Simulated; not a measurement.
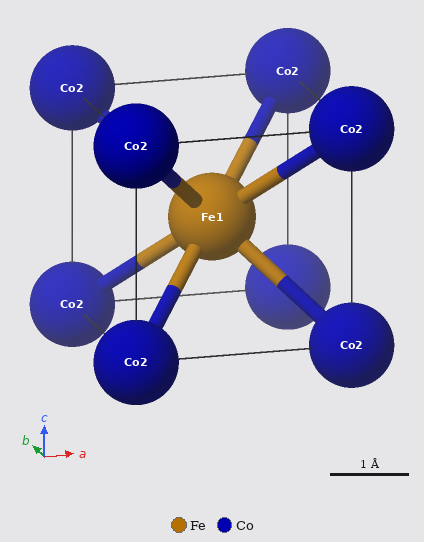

The input geometry (ball-and-stick view of the cell of the calculation, seen slightly off an axis; atoms are numbered from 1 in the order of the input). An atom can appear more than once, as a periodic image. Near neighbours in the periodic cell (some may lie outside the picture): Fe has 8 Co at 2.50 Å; Co has 8 Fe at 2.50 Å.

Run report: FeCo, single-point calculation

System: FeCo (2 atoms in the cell).
Method: DFT PBEsol, scalar-relativistic, plane waves, PAW, spin-polarised.

The structure derives from an entry of the Crystallography Open Database. Figures and captions count atoms from 1; the log counts them from 0 in places.

**Output**
```
Engine: dft, x86_64-unknown-linux-gnu
Pseudopotentials: kind: paw
Pseudopotential: Fe, paw, valence charge 16, recommended cutoff 420 eV (normal), Fe.paw
Pseudopotential: Co, paw, valence charge 17, recommended cutoff 420 eV (normal), Co.paw
Functional definition: PBEsol
  exchange = pbesol_x
  correlation = pbesol_c
Crystal: 2 atoms, lattice volume = 24.010 Å³
Basis set: ecut = 420 eV, 461 PW (Γ), exchange–correlation on 40×40×40 points (8 copies of the dense FFT grid, shifted against one another)
Bands: 23, of which v1, the nominal top of the filled ones, is band 17 counted from 1 (16 counted from 0)
Symmetry: 48 space group operations
Space group: Pm-3m (ITA 221), of the structure as read, at distance tolerance 2.9e-5 Å
Magnetic group: BNS 221.92 (UNI 1594), of the structure as read, at distance tolerance 2.9e-5 Å
k-points: 84 of 1728
Non-local potential: Fe, projectors of the file, l = 0: 3, l = 1: 2, l = 2: 3, l = 3: 1
Non-local potential: Co, projectors of the file, l = 0: 3, l = 1: 2, l = 2: 3, l = 3: 1
PAW form: soft (Blöchl's): semilocal exchange-correlation on the pseudo side does not see the compensation charge
PAW frozen core: Fe, regenerated for the run's functional, and the local potential with it (the file was generated under x = pbe(κ = 0.804, μ = 0.2195149727645171), c = pbe(β = 0.06672455060314922))
PAW frozen core: Co, regenerated for the run's functional, and the local potential with it (the file was generated under x = pbe(κ = 0.804, μ = 0.2195149727645171), c = pbe(β = 0.06672455060314922))
PAW one-centre angular grid: Fe, 590 points (default); XC on 64 Gauss nodes
PAW one-centre angular grid: Co, 590 points (default); XC on 64 Gauss nodes
Initial density: superposition of atomic densities (chi_scale 0.1, normalization cell)
Starting moments: Σ|m| = 4 μB on 2 of 2 sites
Initial wavefunctions: pseudopotential atomic-orbital guess
Functional: x = pbesol(κ = 0.804, μ = 0.12345679012345678), c = pbesol(β = 0.046)
SCF iter   1: F=—  HF=-9541.759202 eV  |F-HF|=—  |Δ(HF+E_count)|=         —  Δρ=1.46e-1 (↑2.71e-2 ↓1.46e-1)  dr2=2.34e0  dr2_m=1.55e0  M=4.702 μB ∫|m|=4.780 μB  β_m=0.30  ethr=3.10e-3  ⟨swp⟩=5.2  Hψ=14445  notcnv=0
Mixer restart at iter 1: flushing history
preconditioner: auto → none  [metal: Δε(μ)=0.040 eV  Ē_g=8.338 eV  σ=0.050 eV  W_gap=0.42  n_scr=6 (ndim 8)  ℏωp=31.2 eV  f_vac=0.000  D(μ)=1.39/eV (n_scr^D=18)  sad-step TF]
SCF iter   2: F=—  HF=-9540.979602 eV  |F-HF|=—  |Δ(HF+E_count)|=   7.80e-1  Δρ=8.43e-2 (↑5.17e-2 ↓8.43e-2)  dr2=2.67e-1  dr2_m=9.90e-1  M=4.752 μB ∫|m|=4.866 μB  β_m=0.51  ethr=3.10e-3  ⟨swp⟩=2.4  Hψ=6973  notcnv=0  defer=215
SCF iter   3: F=—  HF=-9541.728280 eV  |F-HF|=—  |Δ(HF+E_count)|=   7.49e-1  Δρ=4.86e-2 (↑1.95e-2 ↓4.86e-2)  dr2=6.36e-1  dr2_m=7.56e-2  M=4.653 μB ∫|m|=4.843 μB  β_m=0.47  ethr=8.08e-4  ⟨swp⟩=2.8  Hψ=8048  notcnv=0  defer=215
SCF iter   4: F=—  HF=-9541.770851 eV  |F-HF|=—  |Δ(HF+E_count)|=   4.26e-2  Δρ=4.08e-2 (↑2.35e-2 ↓4.08e-2)  dr2=7.52e-1  dr2_m=1.90e-2  M=4.623 μB ∫|m|=4.834 μB  β_m=0.34  ethr=8.08e-4  ⟨swp⟩=2.9  Hψ=9172  notcnv=0  defer=200
SCF iter   5: F=—  HF=-9541.749000 eV  |F-HF|=—  |Δ(HF+E_count)|=   2.19e-2  Δρ=1.60e-2 (↑7.67e-3 ↓1.60e-2)  dr2=8.62e-2  dr2_m=5.93e-3  M=4.605 μB ∫|m|=4.834 μB  β_m=0.67  ethr=8.08e-4  ⟨swp⟩=2.4  Hψ=5859  notcnv=0  defer=199
SCF iter   6: F=—  HF=-9541.790038 eV  |F-HF|=—  |Δ(HF+E_count)|=   4.10e-2  Δρ=4.16e-3 (↑4.16e-3 ↓3.09e-3)  dr2=4.84e-3  dr2_m=1.38e-3  M=4.571 μB ∫|m|=4.815 μB  β_m=0.79  ethr=2.61e-4  ⟨swp⟩=2.4  Hψ=6788  notcnv=0  defer=201
SCF iter   7: F=—  HF=-9541.793577 eV  |F-HF|=—  |Δ(HF+E_count)|=   3.54e-3  Δρ=9.20e-4 (↑1.99e-4 ↓9.20e-4)  dr2=1.23e-4  dr2_m=4.87e-5  M=4.566 μB ∫|m|=4.816 μB  β_m=0.83  ethr=1.47e-5  ⟨swp⟩=2.0  Hψ=7289  notcnv=0  defer=201
SCF iter   8: F=—  HF=-9541.793576 eV  |F-HF|=—  |Δ(HF+E_count)|=   7.86e-7  Δρ=1.70e-4 (↑8.03e-5 ↓1.70e-4)  dr2=3.95e-6  dr2_m=2.63e-6  M=4.566 μB ∫|m|=4.816 μB  β_m=0.92  ethr=3.74e-7  ⟨swp⟩=2.0  Hψ=5525  notcnv=0  defer=201
SCF iter   9: F=—  HF=-9541.793574 eV  |F-HF|=—  |Δ(HF+E_count)|=   1.82e-6  Δρ=4.18e-5 (↑4.18e-5 ↓1.48e-5)  dr2=4.25e-7  dr2_m=5.49e-8  M=4.566 μB ∫|m|=4.817 μB  β_m=0.85  ethr=1.20e-8  ⟨swp⟩=2.5  Hψ=5980  notcnv=0  defer=201
SCF iter  10: F=—  HF=-9541.793574 eV  |F-HF|=—  |Δ(HF+E_count)|=   1.17e-7  Δρ=4.60e-6 (↑2.86e-6 ↓4.60e-6)  dr2=6.21e-9  dr2_m=1.54e-9  M=4.566 μB ∫|m|=4.817 μB  β_m=0.92  ethr=1.29e-9  ⟨swp⟩=2.1  Hψ=5452  notcnv=0  defer=201
SCF iter  11: F=-9541.793574 eV  HF=-9541.793574 eV  |F-HF|=3.38e-9  |Δ(HF+E_count)|=   5.16e-9  Δρ=3.52e-6 (↑2.32e-6 ↓3.52e-6)  dr2=4.42e-9  dr2_m=1.50e-10  M=4.566 μB ∫|m|=4.817 μB  ethr=1.88e-11  ⟨swp⟩=4.5  Hψ=13055  notcnv=0
SCF 1 converged in 11 iterations: F = -9541.793574 eV  dr2 = 4.42e-9
  greatest PAW one-centre occupation: 1.002 electrons in one spin orbital (limit 2), on the Fe atom at site 0 (counted from 0), in its partial waves of l = 1
```

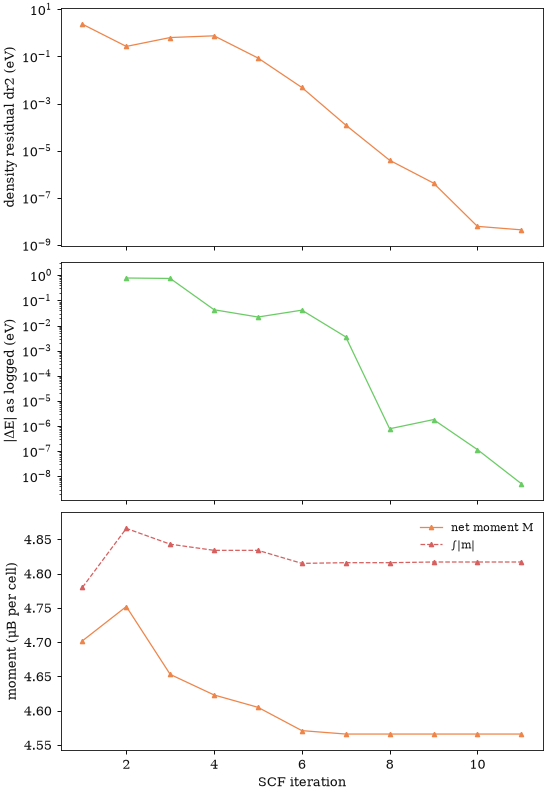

Convergence of the self-consistent field: density residual dr2, size of the energy change and magnetic moment against the SCF iteration. The residual comes down, with one marked jump up, by a factor of about 2.5, at step 3. The net moment goes from 4.7 to 4.6 μB per cell.

```
SCF converged after 11 iterations
Magnetization: 4.5664 μB (18.7832 up, 14.2168 down)
Absolute magnetization: 4.8171 μB (∫|ρ↑−ρ↓|, with the PAW one-centre terms)
Spin contamination: 0.0788 ħ² per cell (⟨S²⟩ above its minimum at these occupations)
Per-site moments (μB) at R_I (Å): [(2.8378158249271905, 1.0305835939509622), (1.8267083920189429, 1.0305835939509622)]
Free energy (F): -9541.793574 eV
Harris-Foulkes:  -9541.793574 eV  (|F-HF|=3.38e-9)
Internal energy: -9541.792483 eV  (E = F + TS)
E sigma→0 (E₀):  -9541.793028 eV
Entropy (-TS):   -0.001091 eV (-0.546 meV/atom)
Fermi energy:    17.310291 eV
--- Per-component energies (eV) ---
  E_band       = -511.255695
  E_kinetic    = 798.244250
  E_local      = -5109.520902  (includes V_loc(G=0)·N_el)
  E_nonlocal   = 678.051102
  E_hartree    = 2130.161495
  E_xc         = -272.872145
  E_vxc        = -353.266909  (∫ρ·V_xc dr)
  E_paw        = -2818.290260  (= ΣΔE_a)
  E_vpaw       = -785.093098  (= ΣTr[D̂ρ^β])
  E_aug_tail   = 0.000943  (compensation charges beyond the density's cutoff)
  E_ewald      = -4947.934585
  E_core_change = 0.367621  (= ΣΔE_core)
  E_smearing   = -0.001091  (= −TS)
  E_closure    = -0.000000  (closes the sum)
  Σ components = -9541.793574   (vs F -9541.793574, Δ=0.00e0)
--- Forces (eV/Å), atoms counted from 1 ---
  atom   1  Fe     0.00000000    -0.00000000     0.00000000
  atom   2  Co    -0.00000000     0.00000000     0.00000000
  max |Σ_I F_I| component: 6.28e-29 eV/Å
--- Stress (GPa, compression-positive) ---
      -16.187105       0.000000       0.000000
        0.000000     -16.187105       0.000000
        0.000000       0.000000     -16.187105
  P = ⅓ Tr σ = -16.1871 GPa (-161.871 kbar)
--- Band table (eV; the first three rows and the last of 168) ---
  k-point 0 ↑: bands = ["-78.8222", "-71.4081", "-42.1973", "-42.1973", "-42.1973", "-37.5414", "-37.5414", "-37.5414", "8.3276", "12.0575", "12.0575", "14.2308", "14.2308", "14.2308", "15.2868", "15.2868", "16.3273", "16.3273", "16.3273", "25.8868", "25.8868", "25.8868", "31.4059"]
  k-point 1 ↑: bands = ["-78.8220", "-71.4078", "-42.1994", "-42.1970", "-42.1970", "-37.5451", "-37.5413", "-37.5413", "8.4647", "12.1112", "12.1116", "14.2300", "14.2300", "14.2651", "15.2330", "15.3080", "16.2257", "16.2257", "16.2907", "24.8954", "26.1348", "26.1348", "31.4508"]
  k-point 2 ↑: bands = ["-78.8216", "-71.4071", "-42.2051", "-42.1962", "-42.1962", "-37.5551", "-37.5411", "-37.5411", "8.8685", "12.2554", "12.2707", "14.2328", "14.2328", "14.3659", "15.0745", "15.3693", "15.9571", "15.9571", "16.1835", "22.9397", "26.8405", "26.8405", "31.5891"]
  k-point 83 ↓: bands = ["-76.5984", "-68.1094", "-40.0625", "-40.0625", "-40.0625", "-34.3791", "-34.3791", "-34.3791", "14.7869", "14.7869", "14.7869", "15.1559", "15.1559", "15.1559", "17.8434", "17.8434", "18.7419", "18.7419", "25.3645", "25.3645", "25.3645", "25.7043", "25.7043"]
--- Löwdin populations: 2 sites ---
  site symbol       q [e]    m [muB]
     0     Fe     15.7284     2.8989
     1     Co     16.7736     1.8164
  spilling = 0.015089 (of n_electrons = 33.000000)
```

**File populations.tsv**
```
# site	symbol	l	j	q_up	q_dn
# orbitals = lowdin
# n_electrons = 33.000000
# spilling = 0.015089
0	Fe	0_3S	-	0.994393	0.994807
0	Fe	0_4S	-	0.484827	0.493816
0	Fe	1_3P	-	2.998864	2.998626
0	Fe	2_3D	-	4.835590	1.927517
1	Co	0_3S	-	0.994433	0.994448
1	Co	0_4S	-	0.476332	0.498106
1	Co	1_3P	-	2.998984	2.998335
1	Co	2_3D	-	4.825247	2.987744
```

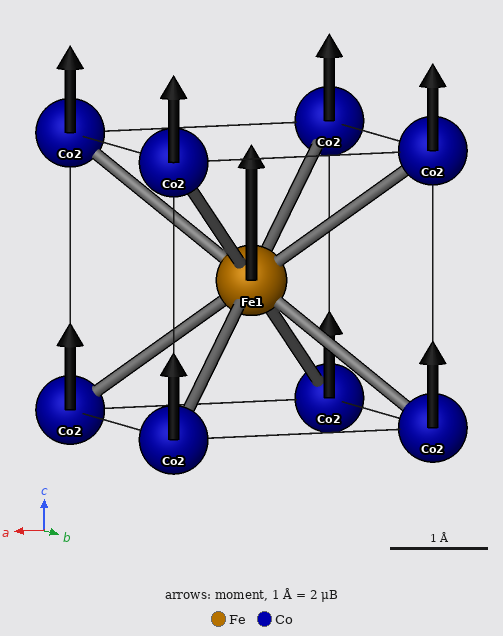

Magnetic moments of the sites as black arrows (ball-and-stick view of the cell of the calculation, seen at an oblique angle; atoms are numbered from 1 in the order of the input); small moments hardly show. The run is collinear, so the axis drawn is arbitrary. Site moments: Fe1 (2.84 μB); Co2 (1.83 μB). They are counted near the atoms and needn't add up to the moment of the cell.

The run was set up as follows.

**Input**
```yaml
crystal:
  lattice:
    - [2.8848858928, 0.0, 0.0]
    - [0.0, 2.8848858928, 0.0]
    - [0.0, 0.0, 2.8848858928]
  atoms:
    - { symbol: Fe, position: [0.5, 0.5, 0.5], spin: 2.5 }
    - { symbol: Co, position: [0.0, 0.0, 0.0], spin: 1.5 }
basis:
  ecutwfc: 420
  ecutrho_ratio: 4
kpoints:
  mp_grid: { grid: [12, 12, 12] }
hamiltonian:
  xc: pbesol
scf:
  occupations: { method: gaussian, width: 0.05 }
output:
  forces: true
  stress: true
  eigenvalues: true
  populations: true
magnetization:
  spin_polarized: true
```

Launch command:
```bash
dft run input.yaml --threads 4 --pin off --max-ram 7168MiB --backend cpu --events-out ev --progress --plain --runs-dir out
```

**Summary**

| quantity | value |
| --- | --- |
| outcome | converged |
| space group (tolerance 0.01 Å) | Pm-3m (221) |
| electrons treated | 33 |
| free energy | −9541.7936 eV |
| Fermi energy | 17.310 eV |
| gap on the k-point mesh | none (metallic) |
| net moment of the cell | 4.57 μB |
| integrated absolute moment | 4.82 μB |
| pressure | −16.19 GPa |
| largest force (length of the vector) | under 0.001 eV/Å |
| hardware | 4 threads of Intel Xeon (Granite Rapids), 64 GiB of memory available, shared host |
| wall time | 1.6 s (CPU time 5 s) |
| peak memory | 0.47 GiB |

The cell is under a tension of 16.2 GPa at this level, so it is not at its equilibrium volume.
